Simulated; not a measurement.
## Electronic structure of AlSi$_{15}$C$_{16}$ (cell charge −1, with a compensating background) (cell with a defect) in real space

The calculation's input:

```
crystal:
  lattice:
    - [-4.3567947893, 4.3567947893, -4.3567947893]
    - [4.3567947893, 4.3567947893, 4.3567947893]
    - [4.3567947893, -4.3567947893, -4.3567947893]
  atoms:
    - { symbol: Al, position: [0.25, 0.25, 0.75] }
    - { symbol: Si, position: [-0.001099599, 0.5001260774, 0.75] }
    - { symbol: Si, position: [0.5001260774, 0.25, 0.498900401] }
    - { symbol: Si, position: [0.75, 0.75, 0.75] }
    - { symbol: Si, position: [0.25, 0.5001260774, 0.498900401] }
    - { symbol: Si, position: [0.5001260774, -0.001099599, 0.75] }
    - { symbol: Si, position: [-0.0001260774, 0.7487743236, 0.4998739226] }
    - { symbol: Si, position: [0.75, 0.25, 0.25] }
    - { symbol: Si, position: [0.501099599, 0.501099599, 0.2512256764] }
    - { symbol: Si, position: [0.7487743236, -0.0001260774, 0.4998739226] }
    - { symbol: Si, position: [-0.001099599, 0.25, 0.0001260774] }
    - { symbol: Si, position: [0.25, 0.75, 0.25] }
    - { symbol: Si, position: [-0.0001260774, -0.0001260774, 0.2487743236] }
    - { symbol: Si, position: [0.7512256764, 0.501099599, 0.001099599] }
    - { symbol: Si, position: [0.501099599, 0.7512256764, 0.001099599] }
    - { symbol: Si, position: [0.25, -0.001099599, 0.0001260774] }
    - { symbol: C, position: [0.25, 0.25, 0.4869939373] }
    - { symbol: C, position: [-0.0008014788, 0.4979641645, 0.4991985212] }
    - { symbol: C, position: [0.5008014788, 0.25, 0.2487656433] }
    - { symbol: C, position: [0.7512343567, 0.7512343567, 0.5020358355] }
    - { symbol: C, position: [0.25, 0.5008014788, 0.2487656433] }
    - { symbol: C, position: [0.4979641645, -0.0008014788, 0.4991985212] }
    - { symbol: C, position: [0.0020358355, 0.7512343567, 0.2512343567] }
    - { symbol: C, position: [0.7487656433, 0.25, 0.0008014788] }
    - { symbol: C, position: [0.5130060627, 0.5130060627, 0.0130060627] }
    - { symbol: C, position: [0.7512343567, 0.0020358355, 0.2512343567] }
    - { symbol: C, position: [-0.0130060627, 0.25, 0.75] }
    - { symbol: C, position: [0.25, 0.7487656433, 0.0008014788] }
    - { symbol: C, position: [-0.0008014788, -0.0008014788, -0.0020358355] }
    - { symbol: C, position: [0.7487656433, 0.5008014788, 0.75] }
    - { symbol: C, position: [0.5008014788, 0.7487656433, 0.75] }
    - { symbol: C, position: [0.25, -0.0130060627, 0.75] }
  host:
    lattice:
      - [0.0, 2.1783973946, 2.1783973946]
      - [2.1783973946, 0.0, 2.1783973946]
      - [2.1783973946, 2.1783973946, 0.0]
    atoms:
      - { symbol: Si, position: [0.25, 0.25, 0.25] }
      - { symbol: C, position: [0.0, 0.0, 0.0] }
total_charge: -1
basis:
  ecutwfc: 420
  xc_grid: 2
kpoints:
  mp_grid: { grid: [2, 2, 2], shift: [0.5, 0.5, 0.5] }
hamiltonian:
  xc: pbesol
scf:
  occupations: { method: gaussian, width: 0.02 }
output:
  forces: true
  stress: false
  eigenvalues: true
  charged_corrections:
    defect_position: [0.25, 0.25, 0.75]
    epsilon: [[10.4361, 0.0, 0.0], [0.0, 10.4361, 0.0], [0.0, 0.0, 10.4361]]
  write_density: true
  write_potential: true
  elf: true
  volumetric_format: npy
relax:
  adjacent_minimum: "off"
  f_tol: 0.03
  max_steps: 40
```

Command:

```sh
dft run input.yaml --threads 8 --pin off --max-ram 16384MiB --backend cpu --events-out ev --progress --plain --runs-dir out
```

All numbers below come from DFT PBEsol, scalar-relativistic, plane waves, PAW.

In a PAW calculation such maps are meaningful between the atoms, not at the nuclei.

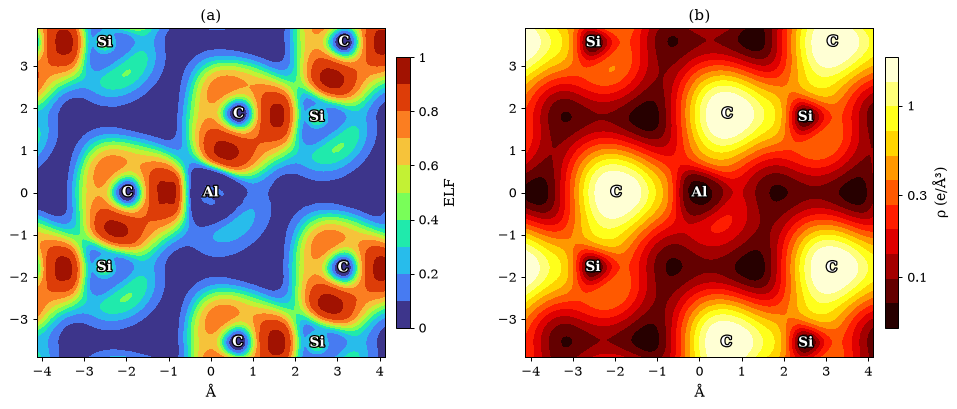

Figure 1. (a) ELF; (b) valence electron density on the (101̄) plane of the calculation cell.

### What do the fields say about this system?

- The plane passes through Al, Si and C nuclei.
- Si–C (1.85 Å): ρ at the midpoint is about 0.93 e/Å³; the ELF peaks at about 0.90 between the atoms: a covalent bond.
- Al–C (1.97 Å): the density is about 0.63 e/Å³ at the midpoint; the ELF peaks at about 0.90 between the atoms (a polar covalent bond).
- Si–C (1.88 Å): ρ is about 0.9 e/Å³ halfway; the ELF peaks at about 0.95 between the atoms, as expected for localised, covalent bonding.
- Between the atoms the lowest density in this plane is 0.05 e/Å³.

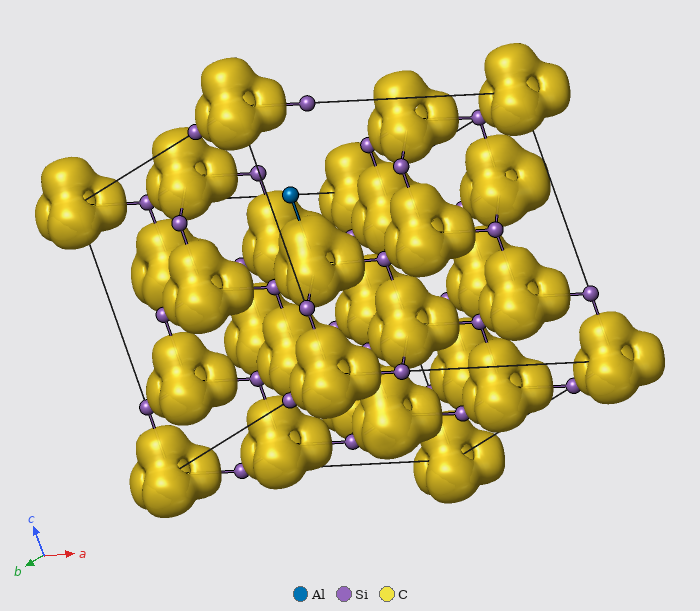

Figure 2. Isosurface of the ELF at 0.7 (yellow), seen at an oblique angle. Only the valence region is drawn (cores and ρ < 0.01 e/Å³ removed). Sticks mark near contacts.

### Where are the electrons localised?

At this value the surface marks out 16 regions on C in which the atom's valence shell and bonds are merged, counted in one cell of 32 atoms. Any copies at cell faces, edges or corners count once.

### Does the calculation give a band gap?

It is gapped, with a Kohn–Sham gap of 2.3 eV on the k-point mesh, an upper bound to the gap of this method.

Cost: the PBEsol relaxation behind this (32 atoms in its input) needed 10 s of wall time on 8 threads of Arm Neoverse N1, with a peak memory of 0.67 GiB. The machine was shared, so the time is rough. The program was a development build.
